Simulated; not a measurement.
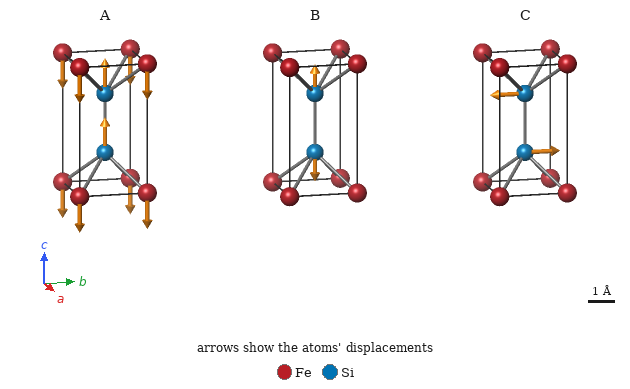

Modes of a crystal of FeSi₂, space group P4/mmm (No. 123), at the zone centre (one member of each degenerate set). The orange arrows give the relative displacements of the atoms. A ball-and-stick model of the cell of the calculation, seen slightly off an axis.

These are results of DFT PBE, scalar-relativistic, plane waves, PAW, not measurements.

The frequencies depend somewhat on the k-mesh and the smearing.

Which are infrared-active and which Raman-active?

A is A₂u, infrared-active by symmetry (350 cm⁻¹). B is A₁g, Raman-active by symmetry (539 cm⁻¹). C is E_g, Raman-active by symmetry (222 cm⁻¹). The crystal has a centre of inversion, so no mode is both. In a metal the free carriers screen the infrared response.

The PBE phonon run behind this took 3.1 min of wall time on one thread of Intel Xeon Platinum 8259CL (Skylake/Cascade Lake), with a peak memory of 1.5 GiB. The host was shared, and the program was a development build.
